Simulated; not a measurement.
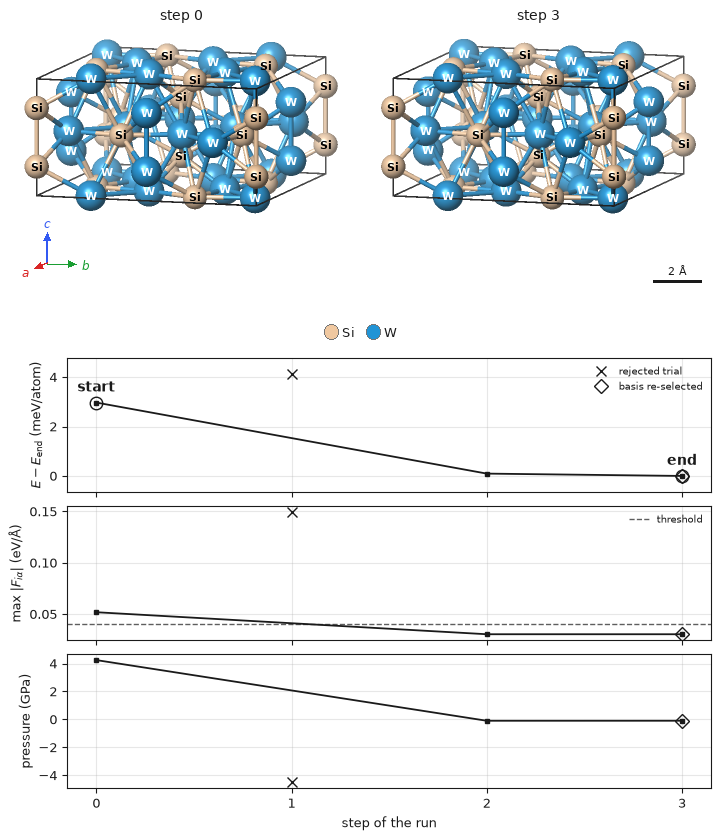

First and last geometry of a relaxation of a crystal of Si$_{3}$W$_{5}$ (built on the database_140 type) (coarse preliminary run), with the history of the run. The picture is a ball-and-stick view of the conventional cell (2 times the calculation's cell), seen slightly off an axis. Lengths and directions refer to the drawn axes.

Case: structure listed in a database for this formula (I4/mcm, No. 140).

Method: DFT PBE, scalar-relativistic, plane waves, PAW.

Input file:
```yaml
crystal:
  lattice:
    - [-4.8154486308, 4.8154486308, 2.470454183]
    - [4.8154486308, -4.8154486308, 2.470454183]
    - [4.8154486308, 4.8154486308, -2.470454183]
  atoms:
    - { symbol: Si, position: [0.25, 0.25, 0.0] }
    - { symbol: Si, position: [0.75, 0.75, 0.0] }
    - { symbol: Si, position: [0.66777202, 0.83222798, 0.5] }
    - { symbol: Si, position: [0.16777202, 0.66777202, 0.83554403] }
    - { symbol: Si, position: [0.83222798, 0.33222798, 0.16445597] }
    - { symbol: Si, position: [0.33222798, 0.16777202, 0.5] }
    - { symbol: W, position: [0.27665031, 0.42409474, 0.70074505] }
    - { symbol: W, position: [0.72334969, 0.57590526, 0.29925495] }
    - { symbol: W, position: [0.25, 0.75, 0.5] }
    - { symbol: W, position: [0.75, 0.25, 0.5] }
    - { symbol: W, position: [0.42409474, 0.72334969, 0.14744443] }
    - { symbol: W, position: [0.57590526, 0.27665031, 0.85255557] }
    - { symbol: W, position: [0.22334969, 0.92409474, 0.14744443] }
    - { symbol: W, position: [0.07590526, 0.22334969, 0.29925495] }
    - { symbol: W, position: [0.92409474, 0.77665031, 0.70074505] }
    - { symbol: W, position: [0.77665031, 0.07590526, 0.85255557] }
basis:
  ecutwfc: 420
kpoints:
  mp_grid: { grid: [4, 4, 4] }
hamiltonian:
  xc: pbe
scf:
  occupations: { method: gaussian, width: 0.1 }
  lower_state_search: "off"
output:
  forces: true
  stress: true
  eigenvalues: true
relax:
  adjacent_minimum: "off"
  f_tol: 0.04
  max_steps: 70
  cell: { stress_tol: 0.4 }
```

Run as
```bash
dft run input.yaml --threads 1 --pin off --max-ram 2560MiB --backend cpu --events-out ev --progress --plain --runs-dir out
```

### Read the history and describe the run.

It converged. After 1 accepted move (3 points after the start) the energy has fallen by 3.0 meV per atom. The largest force component goes from 0.052 to 0.03 eV/Å. The pressure goes from 4.25 to −0.09 GPa. The line search rejected the trial step at point 1 of the run, counted from 0. At 1 point the geometry stayed and the basis and grid were re-selected for the new cell (energy shift of 0.1 meV per atom at most each time). No atom moves by more than 0.005 Å relative to the cell. The volume changes by +1.6 %, with a = b 9.631 → 9.678 Å (+0.5 %), c 4.941 → 4.971 Å (+0.6 %). Near-neighbour distances that change, for instance: W11–W16 3.184 → 3.205 Å, W13–W14 3.213 → 3.232 Å, Si3–W14 2.826 → 2.842 Å, Si1–W11 2.586 → 2.601 Å. The space group stays I4/mcm (No. 140). The run took 40 s on 1 thread of Intel(R) Xeon(R) 6975P-C (Granite Rapids) (shared host), peak memory 0.68 GiB.

| step | E − E(0), meV/atom | largest force component, eV/Å | pressure, GPa | volume, Å³/atom | note |
| --- | --- | --- | --- | --- | --- |
| 0 | 0.00 | 0.0519 | 4.25 | 14.322 |  |
| 1 | 1.15 | 0.1495 | -4.50 | 14.798 | rejected |
| 2 | -2.88 | 0.0304 | -0.09 | 14.550 |  |
| 3 | -2.97 | 0.0304 | -0.09 | 14.550 | same geometry, new basis |
